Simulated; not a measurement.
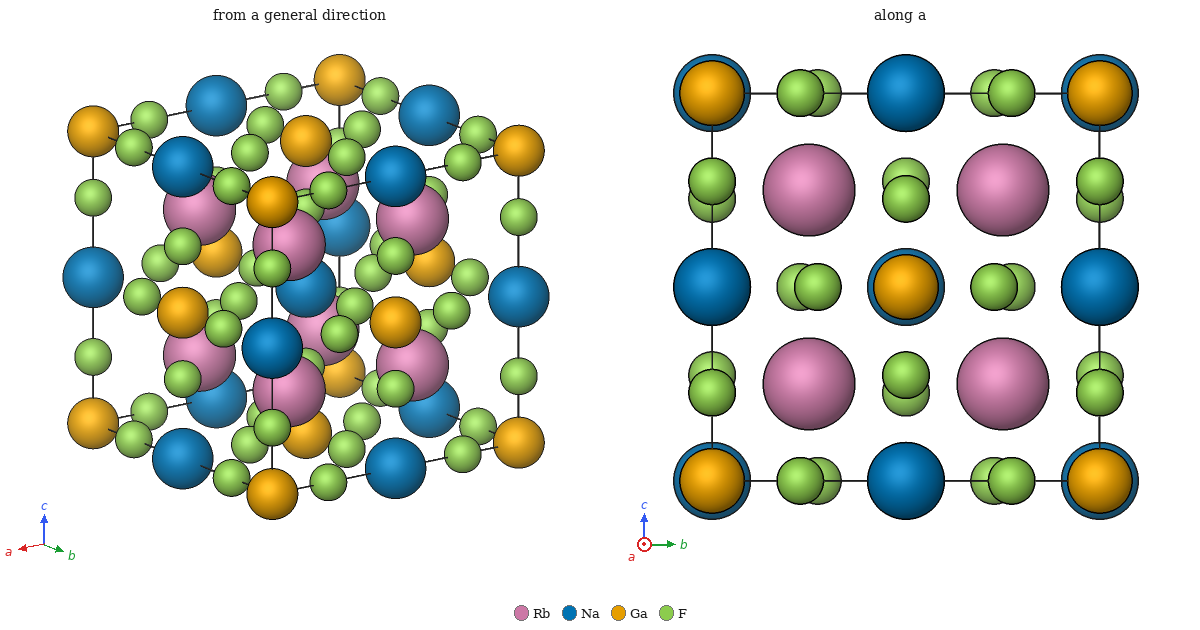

An orthographic spheres-only view of the structure, from a general direction and along the a axis. The parallelepiped is the conventional unit cell.

The box has a = 8.403 Å, b = 8.403 Å, c = 8.403 Å, α = 90.00°, β = 90.00°, γ = 90.00°.

The composition is Rb2NaGaF6.

**Which Bravais lattice does it have?**

Face-centred cubic.

**Which of the 230 space groups is it?**

Fm-3m (No. 225), with Rb on 8c, Na on 4b, Ga on 4a and F on 24e.

**Which prototype does it follow?**

Double perovskite (elpasolite, K₂NaAlF₆ type).

The cell started as a structure listed in the Materials Project. Earlier steps of the study may have refined or changed the cell and positions. It went into a calculation with the program.

Run time: the PBEsol single point behind this (10 atoms in its input) took 17 s of wall time on 2 threads of Intel Xeon at 2.5 GHz (Skylake/Cascade Lake), with a peak memory of 0.5 GiB. The host was shared, and the program was a development build.
